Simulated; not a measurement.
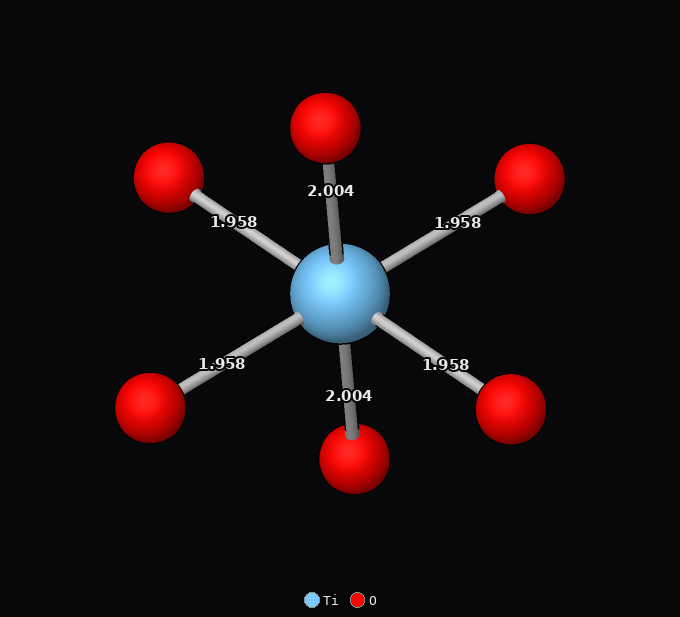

The surroundings of site Ti1 (at 0.500, 0.500, 0.000) in TiO2 (P4_2/mnm, No. 136), with bond lengths in Å.

Origin of the cell: the end point of a relaxation with DFT PBE, scalar-relativistic, plane waves, PAW.

```xyz
6
Lattice="4.6433 0.0000 0.0000 0.0000 4.6433 0.0000 0.0000 0.0000 2.9639" Properties=species:S:1:pos:R:3 pbc="T T T"
Ti    2.3217    2.3217    0.0000
Ti    0.0000    0.0000    1.4819
O     3.2265    3.2265    1.4819
O     3.7385    0.9049    0.0000
O     0.9049    3.7385    0.0000
O     1.4168    1.4168    1.4819
```

Bond valence s = exp((R0 − d)/b), R0 fitted to published crystal structures with b = 0.37 Å; R0 in Å: Ti3+–O 1.778; Ti4+–O 1.801.

**Which oxidation state of Ti do these bonds support?**

With the Ti3+ parameters the computed sum is 4 × 0.615 + 2 × 0.543 = 3.54. With the Ti4+ parameters the computed sum is 4 × 0.654 + 2 × 0.578 = 3.77. The sum matches its own assumption best for Ti4+, which also balances the formula's charge.

**And over the whole structure?**

```csv
site,"x, y, z",formal valence,bond-valence sum,difference
Ti1,"0.500, 0.500, 0.000",+4,3.87,-0.13
O1,"0.695, 0.695, 0.500",−2,1.93,-0.07
```

These sums include all anions within 5 Å. The global instability index (root mean square of the differences over all atoms) is 0.09 v.u.: little strain. Cells relaxed with PBE tend to have slightly long bonds, which would lower such sums; a cell held at other lengths needn't follow.

Time and hardware: a run of the PBE cell relaxation behind this (6 atoms in its input) needed 29 s of wall time on one thread of Intel Xeon 6975P-C (Granite Rapids), with a peak memory of 0.44 GiB. Launch command: `dft run input.yaml --threads 1 --pin off --max-ram 2560MiB --backend cpu --events-out ev --progress --plain --runs-dir out`. The host was shared, and the program was a development build.
